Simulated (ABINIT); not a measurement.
# W: single-point calculation

W (Fm-3m, 1 atom in the cell), computed with Kohn-Sham DFT of a periodic cell, PBEsol, JTH PAW PBE v2.0, no spin polarisation (ABINIT 10.8.3).

The structure derives from an entry of the Crystallography Open Database.

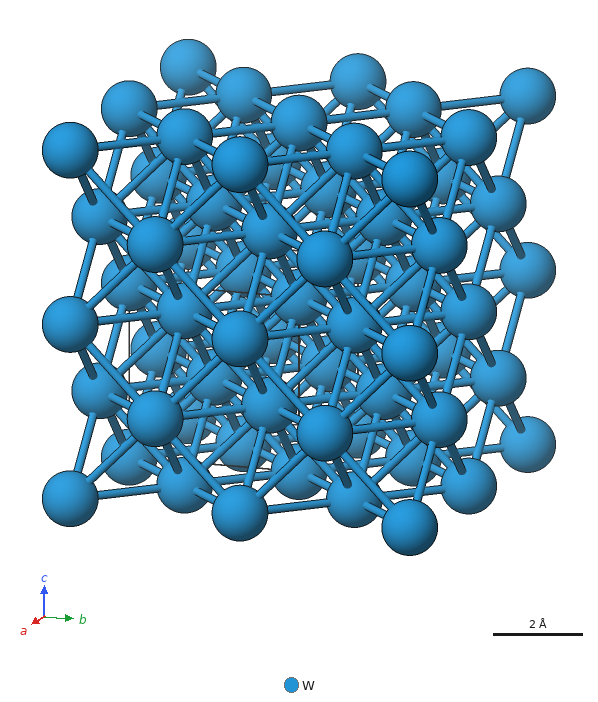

Fig. 1: The structure (ball-and-stick view of the cell 4 times as large as that of the calculation, set on its symmetry axes, repeated 2 × 2 × 2, seen slightly off an axis). An atom can appear more than once, as a periodic image.

Summary

```json
{"quantity": "outcome", "value": "converged"}
{"quantity": "space group (tolerance 0.01 Å)", "value": "Fm-3m (225)"}
{"quantity": "electrons treated", "value": "14"}
{"quantity": "free energy", "value": "−1879.7012 eV"}
{"quantity": "Fermi energy", "value": "8.437 eV"}
{"quantity": "gap on the k-point mesh", "value": "none (metallic)"}
{"quantity": "pressure", "value": "−12.58 GPa"}
{"quantity": "largest force (length of the vector)", "value": "under 0.001 eV/Å"}
{"quantity": "hardware", "value": "1 thread of Arm Neoverse V1, 24 GiB of memory available, shared host"}
{"quantity": "wall time", "value": "6.7 s"}
{"quantity": "peak memory", "value": "0.08 GiB"}
```

Notes

Spin–orbit coupling is left out, which matters for W. The cell is under a tension of 12.6 GPa at this level, so it is not at its volume of zero pressure.

Input file
```
pp_dirpath "./"
pseudos "W.GGA_PBE-JTH.xml"

acell 3*1.0
rprim
     0.0000000000     3.8361440330     3.8361440330
     3.8361440330     0.0000000000     3.8361440330
     3.8361440330     3.8361440330     0.0000000000
ntypat 1
znucl 74
natom 1
typat 1
xred
     0.0000000000     0.0000000000     0.0000000000

ecut 16.0
pawecutdg 32.0
pawxcdev 0

kptopt 1
ngkpt 8 8 8
nshiftk 1
shiftk 0.0 0.0 0.0

ixc -116133

nband 11
occopt 7
tsmear 0.00367493

nstep 100
tolvrs 1.0e-9

iomode 3
prtwf 0
prtden 0
prteig 0
prtebands 0
enunit 1
```

Launch command:
```bash
abinit run.abi > log 2>&1
```

What the program printed
```
.Version 10.8.3 of ABINIT
 Symmetries : space group Fm -3 m (#225); Bravais cF (face-center cubic)
================================================================================
 Values of the parameters that define the memory need of the present run
     intxc =       0    ionmov =       0      iscf =      17    lmnmax =      18
     lnmax =       6     mgfft =      20  mpssoang =       3    mqgrid =    3001
     natom =       1  nloc_mem =       2    nspden =       1   nspinor =       1
    nsppol =       1      nsym =      48    n1xccc =       1    ntypat =       1
    occopt =       7   xclevel =       2
       mpw =         360          nfft =        8000          nkpt =          29
 PAW method is used; the additional fine FFT grid is defined by:
   mgfftf=        30    nfftf =     27000
================================================================================
================================================================================

--------------------------------------------------------------------------------
------------- Echo of variables that govern the present computation ------------
--------------------------------------------------------------------------------
 -outvars: echo values of preprocessed input variables --------
            acell      1.0000000000E+00  1.0000000000E+00  1.0000000000E+00 Bohr
              amu      1.83850000E+02
             ecut      1.60000000E+01 Hartree
           enunit           1
              ixc     -116133
         kptrlatt        8    0    0      0    8    0      0    0    8
          kptrlen      4.34010153E+01
            natom           1
            nband          11
            ngfft          20      20      20
          ngfftdg          30      30      30
             nkpt          29
            nstep         100
             nsym          48
           ntypat           1
           occopt           7
        pawecutdg      3.20000000E+01 Hartree
         pawxcdev           0
           prtden           0
        prtebands           0
           prteig           0
            prtwf           0
            rprim      0.0000000000E+00  3.8361440330E+00  3.8361440330E+00
                       3.8361440330E+00  0.0000000000E+00  3.8361440330E+00
                       3.8361440330E+00  3.8361440330E+00  0.0000000000E+00
          spgroup         225
           tolvrs      1.00000000E-09
           tsmear      3.67493000E-03 Hartree
            typat      1
           useylm           1
            znucl       74.00000

================================================================================

 chkinp: Checking input parameters for consistency.

================================================================================
== DATASET  1 ==================================================================

--- !DatasetInfo
iteration_state: {dtset: 1, }
dimensions: {natom: 1, nkpt: 29, mband: 11, nsppol: 1, nspinor: 1, nspden: 1, mpw: 360, }
cutoff_energies: {ecut:  16.0, pawecutdg:  32.0, }
electrons: {nelect:   1.40000000E+01, charge:   0.00000000E+00, occopt:   7.00000000E+00, tsmear:   3.67493000E-03, }
meta: {optdriver: 0, ionmov: 0, optcell: 0, iscf: 17, paral_kgb: 0, }
...

 Real(R)+Recip(G) space primitive vectors, cartesian coordinates (Bohr,Bohr^-1):
 R(1)=  0.0000000  3.8361440  3.8361440  G(1)= -0.1303392  0.1303392  0.1303392
 R(2)=  3.8361440  0.0000000  3.8361440  G(2)=  0.1303392 -0.1303392  0.1303392
 R(3)=  3.8361440  3.8361440  0.0000000  G(3)=  0.1303392  0.1303392 -0.1303392
 Unit cell volume ucvol=  1.1290540E+02 bohr^3
 Angles (23,13,12)=  6.00000000E+01  6.00000000E+01  6.00000000E+01 degrees

 Coarse grid specifications (used for wave-functions):

 getcut: wavevector=  0.0000  0.0000  0.0000  ngfft=  20  20  20
         ecut(hartree)=     16.000   => boxcut(ratio)=   2.04736

 Fine grid specifications (used for densities):

 getcut: wavevector=  0.0000  0.0000  0.0000  ngfft=  30  30  30
         ecut(hartree)=     32.000   => boxcut(ratio)=   2.17397

--- Pseudopotential description ------------------------------------------------
- pspini: atom type   1  psp file is ./W.GGA_PBE-JTH.xml
 Pseudopotential format is: paw10
 basis_size (lnmax)=  6 (lmn_size= 18), orbitals=   0   0   1   1   2   2
 Spheres core radius: rc_sph= 2.41188978
 Shapefunction is BESSEL type: shapef(r,l)=aa(1,l)*jl(q(1,l)*r)+aa(2,l)*jl(q(2,l)*r)
 Radius for shape functions =  2.10354610
 Compensation charge density is not taken into account in XC energy/potential

   6.59015510E+02                                ecore*ucvol(ha*bohr**3)
--------------------------------------------------------------------------------

================================================================================

--- !BeginCycle
iteration_state: {dtset: 1, }
solver: {iscf: 17, nstep: 100, nline: 4, wfoptalg: 10, }
tolerances: {tolvrs: 1.00E-09, }
...

     iter   Etot(hartree)      deltaE(h)  residm     nres2
 ETOT  1  -67.631509881960    -6.763E+01 1.102E+01 4.165E+00
 ETOT  2  -69.093223090370    -1.462E+00 4.910E-02 3.658E+00
 ETOT  3  -69.081514824190     1.171E-02 1.531E-02 9.938E-01
 ETOT  4  -69.077497465238     4.017E-03 2.571E-03 1.242E-02
 ETOT  5  -69.077815611732    -3.181E-04 6.051E-04 1.529E-02
 ETOT  6  -69.077742969593     7.264E-05 8.255E-05 4.582E-05
 ETOT  7  -69.077746121959    -3.152E-06 3.934E-05 5.330E-06
 ETOT  8  -69.077746137923    -1.596E-08 1.728E-06 7.382E-06
 ETOT  9  -69.077746127501     1.042E-08 1.108E-06 4.353E-07
 ETOT 10  -69.077746125956     1.545E-09 1.838E-07 2.103E-08
 ETOT 11  -69.077746126017    -6.168E-11 2.792E-08 9.222E-10

 At SCF step   11       nres2   =  9.22E-10 < tolvrs=  1.00E-09 =>converged.

 Cartesian components of stress tensor (hartree/bohr^3)
  sigma(1 1)=  4.27588015E-04  sigma(3 2)=  0.00000000E+00
  sigma(2 2)=  4.27588015E-04  sigma(3 1)=  0.00000000E+00
  sigma(3 3)=  4.27588015E-04  sigma(2 1)=  0.00000000E+00

--- !ResultsGS
iteration_state: {dtset: 1, }
comment   : Summary of ground state results
lattice_vectors:
- [  0.0000000,   3.8361440,   3.8361440, ]
- [  3.8361440,   0.0000000,   3.8361440, ]
- [  3.8361440,   3.8361440,   0.0000000, ]
lattice_lengths: [   5.42513,    5.42513,    5.42513, ]
lattice_angles: [ 60.000,  60.000,  60.000, ] # degrees, (23, 13, 12)
lattice_volume:   1.1290540E+02
convergence: {deltae: -6.168E-11, res2:  9.222E-10, residm:  2.792E-08, diffor: null, }
etotal    :  -6.90777461E+01
entropy   :   0.00000000E+00
fermie    :   3.10048874E-01
cartesian_stress_tensor: # hartree/bohr^3
- [  4.27588015E-04,   0.00000000E+00,   0.00000000E+00, ]
- [  0.00000000E+00,   4.27588015E-04,   0.00000000E+00, ]
- [  0.00000000E+00,   0.00000000E+00,   4.27588015E-04, ]
pressure_GPa:  -1.2580E+01
xred      :
- [  0.0000E+00,   0.0000E+00,   0.0000E+00,  W]
cartesian_forces: # hartree/bohr
- [ -0.00000000E+00,  -0.00000000E+00,  -0.00000000E+00, ]
force_length_stats: {min:   0.00000000E+00, max:   0.00000000E+00, mean:   0.00000000E+00, }
...

 Integrated electronic density in atomic spheres:
 ------------------------------------------------
 Atom  Sphere_radius  Integrated_density
    1        2.41189         11.64704348

================================================================================

 ----iterations are completed or convergence reached----

 Mean square residual over all n,k,spin=   23.442E-11; max=  27.917E-09
 reduced coordinates (array xred) for    1 atoms
       0.000000000000      0.000000000000      0.000000000000
 rms dE/dt=  0.0000E+00; max dE/dt=  0.0000E+00; dE/dt below (all hartree)
    1       0.000000000000      0.000000000000      0.000000000000

 cartesian coordinates (angstrom) at end:
    1      0.00000000000000     0.00000000000000     0.00000000000000

 cartesian forces (hartree/bohr) at end:
    1     -0.00000000000000    -0.00000000000000    -0.00000000000000
 frms,max,avg= 0.0000000E+00 0.0000000E+00   0.000E+00  0.000E+00  0.000E+00 h/b

 cartesian forces (eV/Angstrom) at end:
    1     -0.00000000000000    -0.00000000000000    -0.00000000000000
 frms,max,avg= 0.0000000E+00 0.0000000E+00   0.000E+00  0.000E+00  0.000E+00 e/A
 length scales=  1.000000000000  1.000000000000  1.000000000000 bohr
              =  0.529177210544  0.529177210544  0.529177210544 angstroms
 Fermi (or HOMO) energy (eV) =   8.43686   Average Vxc (eV)= -13.10208
 Eigenvalues (   eV  ) for nkpt=  29  k points:
 kpt#   1, nband= 11, wtk=  0.00195, kpt=  0.0000  0.0000  0.0000 (reduced coord)
 -65.21406  -28.85027  -28.85027  -28.85027   -0.39563    7.96001    7.96001    7.96001
  10.99050   10.99050   21.57535
 prteigrs : prtvol=0 or 1, do not print more k-points.

--- !EnergyTerms
iteration_state     : {dtset: 1, }
comment             : Components of total free energy in Hartree
kinetic             :  6.74397696165402E+00
hartree             :  1.04120408679943E+01
xc                  : -7.57779056881979E+00
Ewald energy        : -5.85635574939261E+01
psp_core            :  5.83688216054516E+00
local_psp           : -2.92536961430081E+01
PAW spherical_terms :  3.32469165334565E+00
internal            : -6.90774525622149E+01
'-kT*entropy'       : -3.12498622452774E-04
total_energy        : -6.90777650608373E+01
total_energy_eV     : -1.87970174607958E+03
...

--- !EnergyTermsDC
iteration_state     : {dtset: 1, }
comment             : '"Double-counting" decomposition of free energy'
band_energy         : -9.96905296296510E+00
Ewald energy        : -5.85635574939261E+01
psp_core            :  5.83688216054516E+00
xc_dc               : -1.37560767952572E+01
PAW spherical_terms :  7.37437146420847E+00
internal            : -6.90774336273947E+01
'-kT*entropy'       : -3.12498622452774E-04
total_energy_dc     : -6.90777461260172E+01
total_energy_dc_eV  : -1.87970123083687E+03
...

--- !EnergyTermsWithPAWCore
iteration_state     : {dtset: 1, }
comment             : 'Components of total free energy, including PAW core contributions'
Total energy        : -1.61382404322063E+04
Total energy DC     : -1.61382404132714E+04
Total energy (eV)   : -4.39143893731272E+05
Total energy DC (eV): -4.39143893216029E+05
...

 Cartesian components of stress tensor (hartree/bohr^3)
  sigma(1 1)=  4.27588015E-04  sigma(3 2)=  0.00000000E+00
  sigma(2 2)=  4.27588015E-04  sigma(3 1)=  0.00000000E+00
  sigma(3 3)=  4.27588015E-04  sigma(2 1)=  0.00000000E+00

-Cartesian components of stress tensor (GPa)         [Pressure= -1.2580E+01 GPa]
- sigma(1 1)=  1.25800737E+01  sigma(3 2)=  0.00000000E+00
- sigma(2 2)=  1.25800737E+01  sigma(3 1)=  0.00000000E+00
- sigma(3 3)=  1.25800737E+01  sigma(2 1)=  0.00000000E+00

== END DATASET(S) ==============================================================
================================================================================

 -outvars: echo values of variables after computation  --------
            acell      1.0000000000E+00  1.0000000000E+00  1.0000000000E+00 Bohr
           etotal     -6.9077746126E+01
            fcart     -0.0000000000E+00 -0.0000000000E+00 -0.0000000000E+00
            rprim      0.0000000000E+00  3.8361440330E+00  3.8361440330E+00
                       3.8361440330E+00  0.0000000000E+00  3.8361440330E+00
                       3.8361440330E+00  3.8361440330E+00  0.0000000000E+00
           strten      4.2758801488E-04  4.2758801488E-04  4.2758801488E-04
                       0.0000000000E+00  0.0000000000E+00  0.0000000000E+00
 Calculation completed.
```
